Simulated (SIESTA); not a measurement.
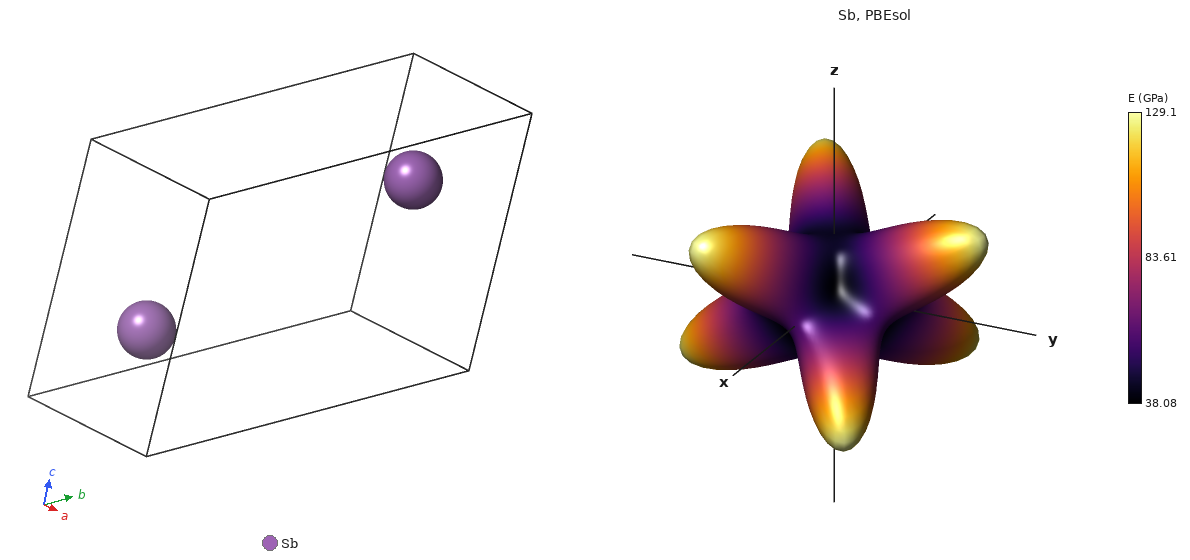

The picture above shows the Young's modulus as a surface whose radius and colour give its value in each direction for Sb, space group R-3m (No. 166). The cell is drawn beside the plot.

Starting cell:
```xyz
2
Lattice="2.1691 1.2524 3.7265 -2.1691 1.2524 3.7265 0.0000 -2.5047 3.7265" Properties=species:S:1:pos:R:3 pbc="T T T"
Sb    0.0000    0.0000    8.5477
Sb    0.0000    0.0000    2.6317
```

Calculation (SIESTA 5.4.2): DFT in numerical atomic orbitals with pseudopotentials, no spin polarisation; elastic constants in Voigt order on the axes of the given cell. Level: PBEsol.

k mesh 6×6×6; occupations Fermi–Dirac; smearing width 0.05 eV; potentials PseudoDojo 0.4 standard, converted to PSML, two zetas on semicore shells; program settings basis DZP, mesh cutoff 500 Ry.

### How anisotropic is Young's modulus?

Over all directions E runs from 38 to 129 GPa, a ratio of 3.4, a strong anisotropy.

### What is E along the Cartesian axes and along their diagonal?

E is 59 GPa along x, 58 GPa along y and 44 GPa along z, and 43 GPa along the body diagonal x + y + z.

Caveats: mulliken charges of long orbitals.

Run time: the PBEsol elastic-constant run behind this (2 atoms in its input) took 12 min on one thread of Arm Neoverse V1. The host was shared with other jobs, which can slow a run.
